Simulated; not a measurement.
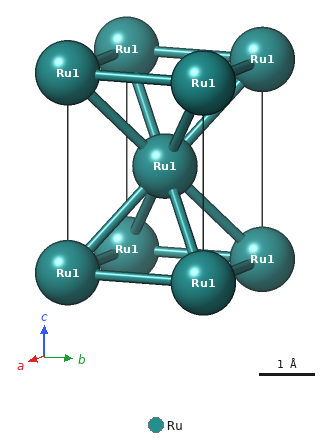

Fig. 1: The structure as given in the input (ball-and-stick view of the cell 2 times as large as that of the calculation, set on its symmetry axes, seen slightly off an axis; atoms are numbered from 1 in the order of the input). Near neighbours in the crystal (not all of them lie inside the picture): Ru has 12 Ru at 2.67 to 2.71 Å.

## Ru: a failed or faulty run and its cure

System: Ru (I4/mmm, 1 atom in the cell).
Method of the first run: DFT, LDA, plane waves, PAW.

The structure derives from an entry of the Crystallography Open Database. Text and figures count atoms from 1; the logs count them from 0 in places.

## Input, the first run
```yaml
crystal:
  lattice:
    - [0.0, 1.915, 1.85755]
    - [1.915, 0.0, 1.85755]
    - [1.915, 1.915, 0.0]
  atoms:
    - { symbol: Ru, position: [0.0, 0.0, 0.0] }
basis:
  ecutwfc: 420
kpoints:
  mp_grid: { grid: [22, 22, 22] }
hamiltonian:
  xc: lda
scf:
  occupations: { method: gaussian, width: 0.15 }
  max_iter: 100
output:
  forces: true
  eigenvalues: true
  stress: true
accuracy: [1, 2]
```

Command:
```bash
dft run input.yaml --threads 1 --pin off --max-ram 1228MiB --backend cpu --events-out ev --progress --plain --runs-dir out
```

Hardware: 1 CPU thread, shared host.

## Output (the first run)
```
Error: YAML parse error: error: line 21 column 11: expected string scalar
  --> <input>:21:11
   |
19 |   eigenvalues: true
20 |   stress: true
21 | accuracy: [1, 2]
   |           ^ expected string scalar
```

> What went wrong, and how is the input to be mended?

A setting was made wrong on purpose: a value of the wrong type (`accuracy`). The program refused the input: “YAML parse error: error: line 21 column 11: expected string scalar --> <input>:21:11 | 19 | eigenvalues: true 20 | stress: true 21 | accuracy: [1, 2] | ^ expected string scalar”

A run of the same system that converges differs from this input as follows (lines with − go, lines with + come):
```diff
-  max_iter: 100
-accuracy: [1, 2]
```

## Output, shortened to warnings, some set-up lines, iterations and results (the second run)
```
Basis set: ecut = 420 eV, 275 PW (Γ)
Symmetry: 16 space group operations
k-points: 834 of 10648
Initial density: superposition of atomic densities (neutral atoms: chi_scale 0, normalization atom), corrected by the library's trained network
[...]
SCF iter   1: F=—  HF=-5758.158218 eV  |F-HF|=—  |Δ(HF+E_count)|=         —  Δρ=9.91e-3  dr2=4.73e-3  ethr=1.77e-3  ⟨swp⟩=5.0  Hψ=55445  notcnv=0
SCF iter   2: F=—  HF=-5758.156337 eV  |F-HF|=—  |Δ(HF+E_count)|=   1.88e-3  Δρ=3.90e-3  dr2=4.13e-4  ethr=2.95e-5  ⟨swp⟩=2.4  Hψ=23021  notcnv=0
SCF iter   3: F=—  HF=-5758.156316 eV  |F-HF|=—  |Δ(HF+E_count)|=   2.08e-5  Δρ=1.68e-3  dr2=6.85e-5  ethr=2.58e-6  ⟨swp⟩=2.0  Hψ=13252  notcnv=0
SCF iter   4: F=—  HF=-5758.156323 eV  |F-HF|=—  |Δ(HF+E_count)|=   7.46e-6  Δρ=1.21e-4  dr2=6.40e-7  ethr=4.28e-7  ⟨swp⟩=1.5  Hψ=13277  notcnv=0
SCF iter   5: F=-5758.156324 eV  HF=-5758.156323 eV  |F-HF|=1.29e-8  |Δ(HF+E_count)|=   1.12e-7  Δρ=3.42e-5  dr2=3.48e-8  ethr=4.00e-9  ⟨swp⟩=2.2  Hψ=15844  notcnv=0
SCF iter   6: F=-5758.156324 eV  HF=-5758.156324 eV  |F-HF|=6.50e-10  |Δ(HF+E_count)|=   1.76e-8  Δρ=3.85e-6  dr2=1.22e-9  ethr=2.18e-10  ⟨swp⟩=2.6  Hψ=31915  notcnv=0
SCF 1 converged in 6 iterations: F = -5758.156324 eV  dr2 = 1.22e-9
SCF converged after 6 iterations
Free energy (F): -5758.156324 eV
Harris-Foulkes:  -5758.156324 eV  (|F-HF|=6.50e-10)
Internal energy: -5758.146015 eV  (E = F + TS)
E sigma→0 (E₀):  -5758.151169 eV
Entropy (-TS):   -0.010309 eV (-10.309 meV/atom)
Fermi energy:    23.027002 eV
--- Per-component energies (eV) ---
  E_band       = -58.450830
  E_kinetic    = 514.092973
  E_local      = -1265.625486  (includes V_loc(G=0)·N_el)
  E_nonlocal   = 348.376423
  E_hartree    = 404.082892
  E_xc         = -189.465134
  E_vxc        = -238.807807  (∫ρ·V_xc dr)
  E_paw        = -3341.263691  (= ΣΔE_a)
  E_vpaw       = -224.653870  (= ΣTr[D̂ρ^β])
  E_aug_tail   = -0.000242  (compensation charges beyond the density's cutoff)
  E_ewald      = -2228.915435
  E_core_change = 0.571685  (= ΣΔE_core)
  E_smearing   = -0.010309  (= −TS)
  E_closure    = -0.000000  (closes the sum)
  Σ components = -5758.156324   (vs F -5758.156324, Δ=0.00e0)
--- Forces (eV/Å), atoms counted from 1 ---
  atom   1  Ru     0.00000000     0.00000000     0.00000000
  max |Σ_I F_I| component: 6.95e-31 eV/Å
--- Stress (GPa, compression-positive) ---
      -14.423527       0.000000      -0.000000
        0.000000     -14.423527      -0.000000
       -0.000000      -0.000000      -6.484989
  P = ⅓ Tr σ = -11.7773 GPa (-117.773 kbar)
```

## The two runs side by side

```csv
quantity,the first run,the second run
outcome,refused,converged
free energy per atom (eV),–,−5758.1563
gap on the mesh (eV),–,0.00
pressure (GPa),–,−11.78
volume per atom (Å³),–,13.62
largest force (eV/Å),–,0.000
SCF iterations,–,6
irreducible k-points,–,834
plane waves at Γ,–,275
```
